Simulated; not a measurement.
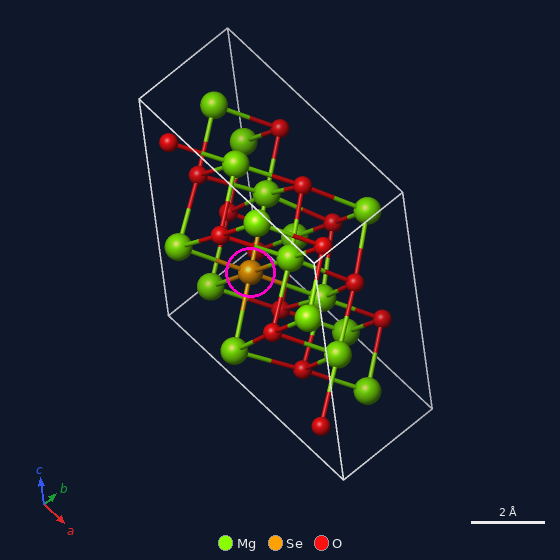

The structure above is drawn in ball-and-stick style and viewed slightly off an axis. Atoms at the boundary of the supercell (the box) are drawn once for each face, edge or corner they touch. The host is MgO, in a cell of 32 sites, and the cell is neutral. A ring marks the defect's site.

### Which defect is modelled here, and what are its neighbours?

Selenium on an oxygen site (a substitutional impurity). It is bonded to six Mg in an octahedral arrangement at about 2.3 Å.

The atoms were relaxed in the host's cell with DFT PBE, scalar-relativistic, plane waves, PAW.

Timing: the PBE relaxation behind this (32 atoms in its input) took 6.5 s on 8 threads of Arm Neoverse V2, with a peak memory of 0.82 GiB. The machine was shared with other jobs. The program was a development build.
